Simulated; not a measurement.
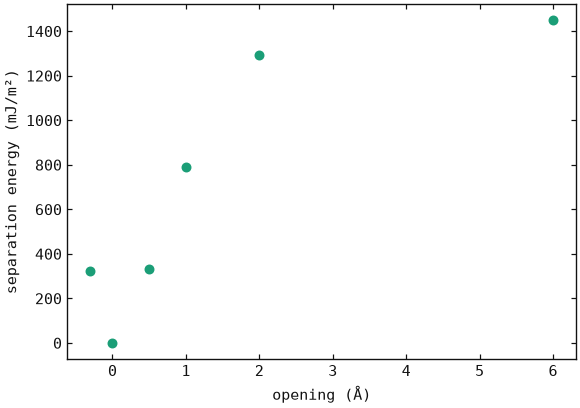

The picture above shows the separation energy against opening for GaSb, space group F-43m (No. 216).

The given structure:
```yaml
crystal:
  lattice:
    - [3.10692, -3.10692, 0.00000]
    - [3.10692, 0.00000, -3.10692]
    - [6.21384, 6.21384, 6.21384]
  atoms:
    - { symbol: Ga, position: [0.00000, 0.00000, 0.79170] }
    - { symbol: Ga, position: [0.33333, 0.33333, 0.45837] }
    - { symbol: Ga, position: [0.66667, 0.66667, 0.12503] }
    - { symbol: Sb, position: [0.66667, 0.66667, 0.87503] }
    - { symbol: Sb, position: [0.00000, 0.00000, 0.54170] }
    - { symbol: Sb, position: [0.33333, 0.33333, 0.20837] }
```

How it was computed, with an electronic-structure code: rigid opening of a crystal across a plane by lengthening cell vector c along the normal, one cut a cell, unrelaxed, by plane-wave density functional theory with PAW datasets, free energies less that of the undisturbed cell; scalar-relativistic. Level: PBE, no spin polarisation.

- wave cutoff: 420 eV
- k mesh: 16×16×6
- occupations: Gaussian
- smearing width: 0.15 eV
- k shift: (0, 0, 0) (mesh steps)
- start: relaxed
- height of the cut: 0 (fraction of cell vector c)

The points at opening 0.25 Å and 3.00 Å are left out of the plot. What values does the calculation give there?

```tsv
opening (Å)	separation energy (mJ/m²)
0.25	110.0
3.00	1411.9
```

Run times: 8 of the runs behind this (PBE single point; inputs of 6 atoms) needed 42 to 77 s of wall time each (median 56 s), on 2 threads of Intel Xeon Platinum 8488C (Sapphire Rapids). Launch command: `dft run input.yaml --threads 2 --pin off --max-ram 5120MiB --backend cpu --events-out ev --progress --plain --runs-dir out`. The hosts were shared with other jobs. The program was a development build.
